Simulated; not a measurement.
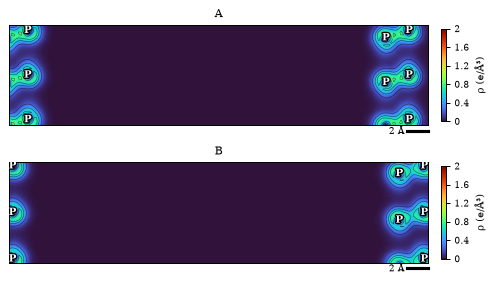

P. The valence electron density of two cells that differ in size and shape, on the (100) plane of each (indices in the axes of the calculation cell), at one length scale and on one colour scale: B has 142.3 Å³ an atom and A 116.9.

Space group Pmna; a cell that goes back to a database of computed crystals (as listed there, or changed since), not necessarily the ambient phase.

All numbers below come from DFT PBEsol, scalar-relativistic, plane waves, PAW.

The density is the valence pseudo-density of a PAW calculation; it isn't the true density close to the nuclei.

**What changes from the larger cell to the smaller?**

From the larger cell to the smaller, one P–P contact goes from 2.39 to 2.22 Å, and the density at its midpoint from 0.58 to 0.76 e/Å³; the pressure goes from −1.1 to 1.1 GPa.

Of two timed runs behind this (PBEsol single point; inputs of 4 atoms), the shorter took 4.4 s of wall time and the longer 5.9 s, on 2 threads of AMD EPYC 7R43 (Zen 3). The hosts were shared with other jobs. The program was a development build.
